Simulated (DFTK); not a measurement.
Consider ScTe.

```
Te Sc
1.0
     4.12200    0.00000    0.00000
    -2.06100    3.56976    0.00000
     0.00000    0.00000    6.73500
Te Sc
2 2
Direct
  0.66667 0.33333 0.75000
  0.33333 0.66667 0.25000
  0.00000 0.00000 0.50000
  0.00000 0.00000 0.00000
```

Space group P6₃/mmc; computed pressure about 3 GPa in this cell.

The calculation used Kohn-Sham DFT of a periodic cell, PBE, dojo.nc.sr.PBE.v0_4_1.standard.upf in DFTK.

### Predict the valence pseudo-density between the atoms.

Sc–Te (2.92 Å): ρ is about 0.26 e/Å³ halfway, with its minimum of 0.22 e/Å³ about 1.2 Å from Sc.

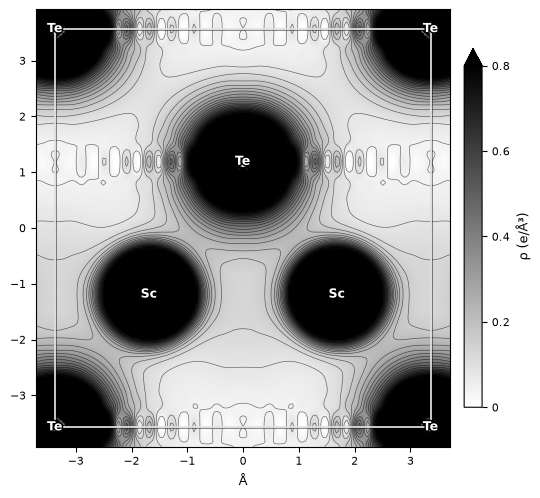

Computed valence pseudo-density on the (110) plane of the conventional cell. 

Run time: the PBE single point behind this (4 atoms in its input) took 8.7 min of wall time on one thread of Intel Xeon Platinum 8488C (Sapphire Rapids). The command was `julia --threads=1 run.jl`. The host was shared, so the time is rough.
